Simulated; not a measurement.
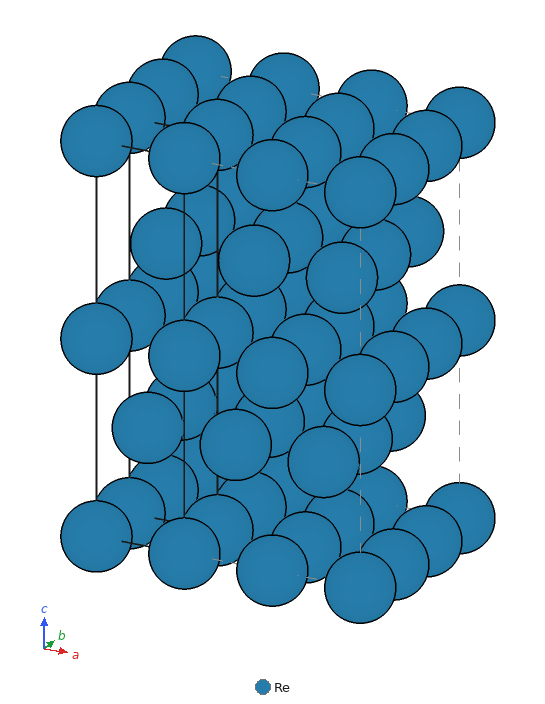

The image is a spheres-only drawing of a crystal, viewed from a general direction. The solid box is one conventional unit cell, and 3×3×1 cells are shown.

- The element is rhenium.
- The space group is P6_3/mmc (No. 194); the lattice is primitive hexagonal.
- Type of structure: double hexagonal close-packed (α-La type).
- The cell holds four atoms.
- The neighbours of Re are twelve Re.

It goes back to a structure listed in the Materials Project. It was relaxed with the program, DFT PBE, scalar-relativistic, plane waves, PAW under a constraint or pressure on the cell, so some stress remains.

At this level of theory the cell isn't at rest (compressed, at 5 GPa), so its distances can differ from those at equilibrium, the more so the softer the solid.

Run time: the PBE cell relaxation behind this (4 atoms in its input) took 42 s of wall time on one thread (processor not recorded). The program was a development build.
